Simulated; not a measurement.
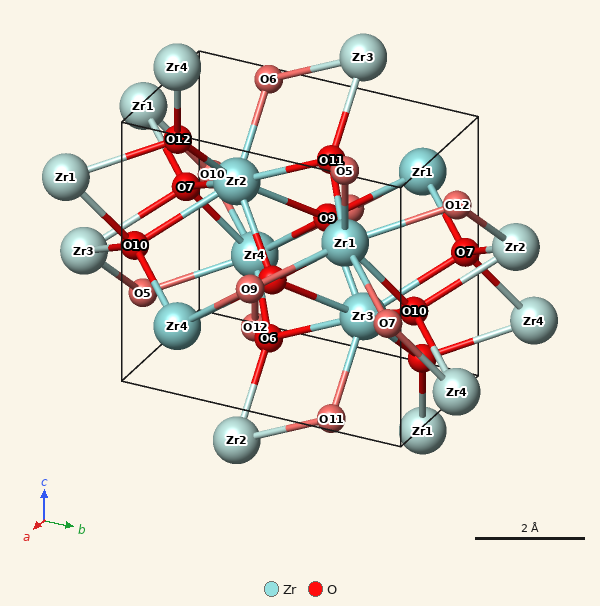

*The structure (ball-and-stick view of the cell of the calculation, seen slightly off an axis; neighbours outside the cell are drawn fainter; atoms are numbered from 1 in the order of the input).*

## ZrO2: single-point calculation

- system: ZrO2 (12 atoms in the cell)
- method: DFT LDA, scalar-relativistic, plane waves, PAW, no spin polarisation

The structure derives from a Materials Project entry. It belongs to a series of runs on one base structure; here: band edges of the strained film's bulk. Figures and captions count atoms from 1; the log counts them from 0 in places.

### Log
```
Engine: dft, x86_64-unknown-linux-gnu
Pseudopotentials: kind: paw
Pseudopotential: Zr, paw, valence charge 12, recommended cutoff 420 eV (normal), Zr.paw
Pseudopotential: O, paw, valence charge 6, recommended cutoff 420 eV (normal), O.paw
Functional definition: SPW92
  exchange = slater_x
  correlation = pw_c
Crystal: 12 atoms, lattice volume = 141.770 Å³
Basis set: ecut = 420 eV, 2753 PW (Γ)
Bands: 60, of which v1, the nominal top of the filled ones, is band 48 counted from 1 (47 counted from 0)
Symmetry: 4 space group operations
Space group: P21/c (ITA 14), of the structure as read, at distance tolerance 5.2e-5 Å
k-points: 100 of 343
Non-local potential: Zr, projectors of the file, l = 0: 3, l = 1: 2, l = 2: 2, l = 3: 2
Non-local potential: O, projectors of the file, l = 0: 2, l = 1: 2, l = 2: 1
PAW form: soft (Blöchl's): semilocal exchange-correlation on the pseudo side does not see the compensation charge
PAW frozen core: Zr, regenerated for the run's functional, and the local potential with it (the file was generated under x = pbe(κ = 0.804, μ = 0.2195149727645171), c = pbe(β = 0.06672455060314922))
PAW frozen core: O, regenerated for the run's functional, and the local potential with it (the file was generated under x = pbe(κ = 0.804, μ = 0.2195149727645171), c = pbe(β = 0.06672455060314922))
PAW one-centre angular grid: Zr, 590 points (default); XC on 64 Gauss nodes
PAW one-centre angular grid: O, 110 points (default); XC on 64 Gauss nodes
Initial density: superposition of atomic densities (neutral atoms: chi_scale 0, normalization atom), corrected by the library's trained network
Initial wavefunctions: pseudopotential atomic-orbital guess
Functional: x = slater, c = lda
SCF iter   1: F=—  HF=-20774.264215 eV  |F-HF|=—  |Δ(HF+E_count)|=         —  Δρ=1.96e-2  dr2=4.95e-1  ethr=1.77e-3  ⟨swp⟩=5.3  Hψ=22431  notcnv=0  defer=26
preconditioner: auto → Resta (q_TF=auto, 2.557 Å⁻¹)  ε∞=4.2  [insulator: Δε(μ)=3.100 eV  Ē_g=16.447 eV  σ=0.020 eV  W_gap=1.00  n_scr=32 (ndim 8)  ℏωp=29.3 eV  f_vac=0.028  D(μ)=0.00/eV (n_scr^D=0)  ε∞_Penn≈4.2]
SCF iter   2: F=—  HF=-20774.156378 eV  |F-HF|=—  |Δ(HF+E_count)|=   1.08e-1  Δρ=6.75e-3  dr2=3.15e-2  ethr=5.15e-4  ⟨swp⟩=2.0  Hψ=10178  notcnv=0  defer=608
SCF iter   3: F=—  HF=-20774.148910 eV  |F-HF|=—  |Δ(HF+E_count)|=   7.47e-3  Δρ=2.70e-3  dr2=5.37e-3  ethr=3.29e-5  ⟨swp⟩=2.0  Hψ=8769  notcnv=0  defer=608
SCF iter   4: F=—  HF=-20774.147583 eV  |F-HF|=—  |Δ(HF+E_count)|=   1.33e-3  Δρ=4.84e-4  dr2=3.15e-4  ethr=5.59e-6  ⟨swp⟩=2.2  Hψ=8811  notcnv=0  defer=608
SCF iter   5: F=—  HF=-20774.147540 eV  |F-HF|=—  |Δ(HF+E_count)|=   4.28e-5  Δρ=2.10e-4  dr2=5.89e-5  ethr=3.29e-7  ⟨swp⟩=2.0  Hψ=8590  notcnv=0  defer=608
SCF iter   6: F=—  HF=-20774.147536 eV  |F-HF|=—  |Δ(HF+E_count)|=   3.94e-6  Δρ=4.41e-5  dr2=3.04e-6  ethr=6.14e-8  ⟨swp⟩=2.0  Hψ=7441  notcnv=0  defer=608
SCF iter   7: F=—  HF=-20774.147537 eV  |F-HF|=—  |Δ(HF+E_count)|=   3.87e-7  Δρ=8.16e-6  dr2=1.34e-7  ethr=3.16e-9  ⟨swp⟩=2.3  Hψ=7968  notcnv=0  defer=608
SCF iter   8: F=-20774.147537 eV  HF=-20774.147537 eV  |F-HF|=2.91e-10  |Δ(HF+E_count)|=   2.19e-8  Δρ=1.58e-6  dr2=3.91e-9  ethr=1.04e-10  ⟨swp⟩=14.9  Hψ=38997  notcnv=0
SCF 1 converged in 8 iterations: F = -20774.147537 eV  dr2 = 3.91e-9
  greatest PAW one-centre occupation: 0.997 electrons in one spin orbital (limit 2), on the Zr atom at site 3 (counted from 0), in its partial waves of l = 0
NSCF: frozen V_eff on 80 k-points
NSCF: frozen V_eff on 80 k-points
NSCF: frozen V_eff on 80 k-points
NSCF: frozen V_eff on 67 k-points
NSCF: frozen V_eff on 15 k-points
NSCF: frozen V_eff on 14 k-points
NSCF: frozen V_eff on 14 k-points
NSCF: frozen V_eff on 14 k-points
NSCF: frozen V_eff on 3 k-points
SCF converged after 8 iterations
Free energy (F): -20774.147537 eV
Harris-Foulkes:  -20774.147537 eV  (|F-HF|=2.91e-10)
Internal energy: -20774.147537 eV  (E = F + TS)
E sigma→0 (E₀):  -20774.147537 eV
Fermi energy:    11.753824 eV
--- Per-component energies (eV) ---
  E_band       = -400.038022
  E_kinetic    = 2736.208233
  E_local      = -5114.216255  (includes V_loc(G=0)·N_el)
  E_nonlocal   = 717.972817
  E_hartree    = 1699.338218
  E_xc         = -1228.835309
  E_vxc        = -1517.236297  (∫ρ·V_xc dr)
  E_paw        = -12568.580894  (= ΣΔE_a)
  E_vpaw       = -621.464681  (= ΣTr[D̂ρ^β])
  E_aug_tail   = 0.020239  (compensation charges beyond the density's cutoff)
  E_ewald      = -7018.311560
  E_core_change = 2.256976  (= ΣΔE_core)
  E_smearing   = -0.000000  (= −TS)
  E_closure    = -0.000000  (closes the sum)
  Σ components = -20774.147537   (vs F -20774.147537, Δ=0.00e0)
--- Forces (eV/Å), atoms counted from 1 ---
  atom   1  Zr    -0.00029241     0.00089917     0.00175433
  atom   2  Zr     0.00029241     0.00089917     0.00175433
  atom   3  Zr    -0.00029241    -0.00089917    -0.00175433
  atom   4  Zr     0.00029241    -0.00089917    -0.00175433
  atom   5  O      0.00044047     0.00011972     0.00070476
  atom   6  O     -0.00044047     0.00011972     0.00070476
  atom   7  O      0.00003187    -0.00003656    -0.00098853
  atom   8  O      0.00003187     0.00003656     0.00098853
  atom   9  O     -0.00003187    -0.00003656    -0.00098853
  atom  10  O     -0.00003187     0.00003656     0.00098853
  atom  11  O      0.00044047    -0.00011972    -0.00070476
  atom  12  O     -0.00044047    -0.00011972    -0.00070476
  max |Σ_I F_I| component: 1.73e-18 eV/Å
--- Stress (GPa, compression-positive) ---
      -14.833231       0.000000       0.000000
        0.000000     -10.785576      -0.067184
        0.000000      -0.067184       0.030629
  P = ⅓ Tr σ = -8.5294 GPa (-85.294 kbar)
--- Band table (eV; the first three rows and the last of 100) ---
  k-point 0: bands = ["-37.3116", "-37.2508", "-37.2401", "-37.2366", "-15.9868", "-15.9604", "-15.9579", "-15.6122", "-15.5532", "-15.4979", "-15.4244", "-15.3570", "-15.3354", "-15.3275", "-15.2595", "-15.1804", "-7.2607", "-6.1654", "-6.0789", "-5.8419", "-5.5468", "-5.4746", "-5.2358", "-4.9836", "4.9498", "5.0787", "5.6170", "5.6403", "5.7513", "6.0374", "6.6893", "6.8197", "7.1920", "7.2743", "7.5680", "7.6008", "7.9580", "8.2831", "8.2893", "8.3799", "8.4453", "8.7851", "8.9958", "9.1375", "9.2434", "9.3238", "9.8444", "10.0851", "13.6772", "14.4968", "14.6413", "14.7718", "14.9488", "15.4141", "15.6593", "15.6884", "16.1903", "16.3282", "16.3637", "16.4548"]
  k-point 1: bands = ["-37.3082", "-37.2515", "-37.2400", "-37.2394", "-15.9642", "-15.9506", "-15.9304", "-15.6316", "-15.5368", "-15.4945", "-15.4338", "-15.3841", "-15.3476", "-15.3309", "-15.2684", "-15.2009", "-7.1679", "-6.1165", "-6.0853", "-5.8600", "-5.5165", "-5.4606", "-5.2980", "-5.0669", "5.1172", "5.1693", "5.3393", "5.6558", "5.7195", "6.3331", "6.7030", "6.7225", "7.0502", "7.3278", "7.3807", "7.6948", "7.9903", "8.0821", "8.3934", "8.4800", "8.6414", "8.6994", "9.0836", "9.1848", "9.2366", "9.2894", "9.8037", "9.8354", "13.7782", "14.2917", "14.5285", "14.5863", "15.1313", "15.3825", "15.6634", "15.9138", "16.0677", "16.2714", "16.4805", "16.5544"]
  k-point 2: bands = ["-37.2988", "-37.2528", "-37.2493", "-37.2380", "-15.9320", "-15.8971", "-15.8505", "-15.6692", "-15.5058", "-15.4998", "-15.4818", "-15.4494", "-15.3590", "-15.3455", "-15.2887", "-15.2425", "-6.9189", "-6.0987", "-5.9840", "-5.8909", "-5.4939", "-5.4616", "-5.4267", "-5.2607", "5.0602", "5.3973", "5.5662", "5.7331", "5.7591", "6.0935", "6.6480", "6.6543", "7.0277", "7.2495", "7.6295", "7.6647", "7.9436", "8.1022", "8.2666", "8.5174", "8.7249", "8.8748", "8.8976", "9.1374", "9.3170", "9.4036", "9.4243", "9.7581", "13.7427", "14.0485", "14.4407", "14.6326", "15.2632", "15.3137", "15.4888", "15.8622", "16.2635", "16.2838", "16.4932", "16.6485"]
  k-point 99: bands = ["-37.2763", "-37.2693", "-37.2489", "-37.2447", "-15.8899", "-15.8651", "-15.7854", "-15.7471", "-15.5899", "-15.5805", "-15.4332", "-15.4074", "-15.3541", "-15.3312", "-15.2790", "-15.2713", "-6.4473", "-6.3115", "-6.0588", "-6.0050", "-5.5804", "-5.5622", "-5.3249", "-5.2665", "5.6878", "5.7705", "5.8726", "6.0455", "6.0857", "6.1469", "6.5097", "6.7066", "6.8639", "7.0209", "7.4197", "7.4675", "7.7020", "7.7726", "7.9405", "8.0427", "8.4686", "8.6197", "8.8726", "8.9862", "9.1307", "9.2251", "9.5079", "9.6730", "14.1708", "14.2498", "14.5294", "14.6506", "15.0687", "15.2651", "15.5778", "15.7666", "16.2036", "16.3459", "16.5949", "16.6722"]
```

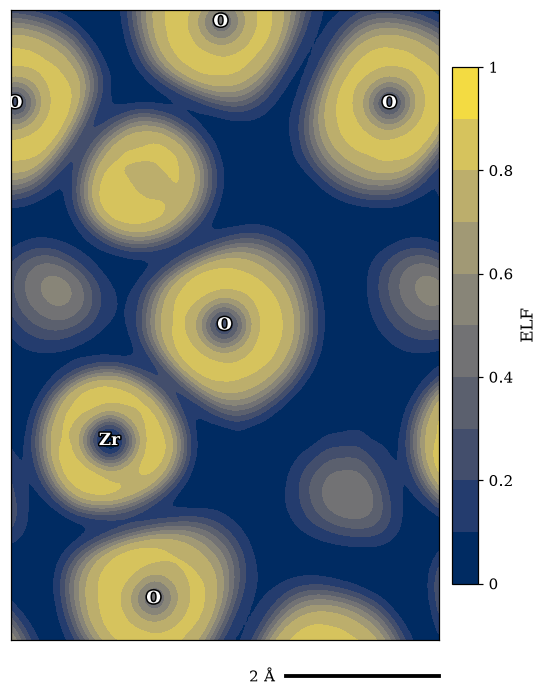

*Electron localisation function on the (011) plane of the conventional cell.*

The plane passes through Zr and O nuclei. Zr–O (2.15 Å): the ELF peaks at about 0.80 in the valence shell of O, 0.6 Å from its nucleus, and drops to about 0.20 between the two atoms. The strong features right at Zr lie inside the PAW spheres (semicore, d or f shells) and say nothing about bonding. In a PAW calculation such maps are meaningful between the atoms, not at the nuclei.

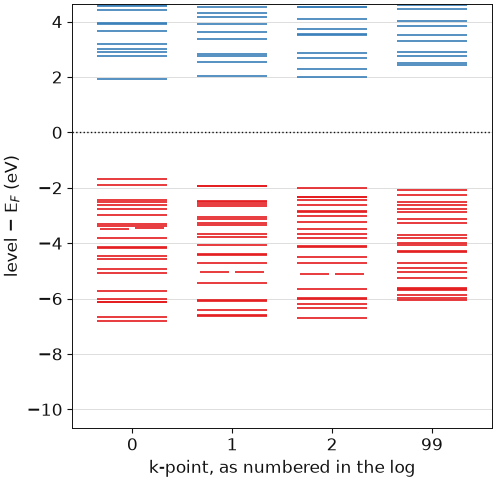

*Kohn–Sham levels near the Fermi level (dotted) at the few k-points that the log prints; levels within 0.02 eV of each other stand side by side.*

Among these points the highest filled and lowest empty levels are 3.59 eV apart; the gap on the full mesh, 3.34 eV, has an edge at a point that isn't printed.

This output came from the following input.

### Input file
```yaml
crystal:
  lattice:
    - [5.4019422754, 0.0, 0.0]
    - [0.0, 5.4018318775, 0.0345356903]
    - [0.0, -0.8355996961, 4.8530490579]
  atoms:
    - { symbol: Zr, position: [0.9508899127, 0.78686425, 0.720158612] }
    - { symbol: Zr, position: [0.5491100873, 0.28686425, 0.720158612] }
    - { symbol: Zr, position: [0.4508899127, 0.71313575, 0.279841388] }
    - { symbol: Zr, position: [0.0491100873, 0.21313575, 0.279841388] }
    - { symbol: O, position: [0.161070243, 0.8436115035, 0.0712884392] }
    - { symbol: O, position: [0.338929757, 0.3436115035, 0.0712884392] }
    - { symbol: O, position: [0.2621563545, 0.0262628642, 0.554707738] }
    - { symbol: O, position: [0.7621563545, 0.4737371358, 0.445292262] }
    - { symbol: O, position: [0.2378436455, 0.5262628642, 0.554707738] }
    - { symbol: O, position: [0.7378436455, 0.9737371358, 0.445292262] }
    - { symbol: O, position: [0.661070243, 0.6563884965, 0.9287115608] }
    - { symbol: O, position: [0.838929757, 0.1563884965, 0.9287115608] }
basis:
  ecutwfc: 420
kpoints:
  mp_grid: { grid: [7, 7, 7] }
  band_path: { path: [VBM, CBM], npoints: 2 }
hamiltonian:
  xc: lda
scf:
  occupations: { method: gaussian, width: 0.02 }
output:
  forces: true
  stress: true
  eigenvalues: true
  write_density: true
  write_potential: true
  elf: true
  volumetric_format: npy
```

Launched with:
```bash
dft run input.yaml --threads 8 --pin off --max-ram 20480MiB --backend cpu --events-out ev --progress --plain --runs-dir out
```

### Summary

| quantity | value |
| --- | --- |
| outcome | converged |
| space group (tolerance 0.01 Å) | P2₁/c (14) |
| electrons treated | 96 |
| free energy | −20774.1475 eV |
| Fermi energy | 11.754 eV |
| gap on the k-point mesh | 3.34 eV |
| gap on the band path | 3.30 eV |
| pressure | −8.53 GPa |
| largest force (length of the vector) | 0.002 eV/Å |
| hardware | 8 threads of Intel Xeon @ 2.70GHz, 189 GiB of memory available, shared host |
| wall time | 25 s (CPU time 3 min) |
| peak memory | 1.2 GiB |
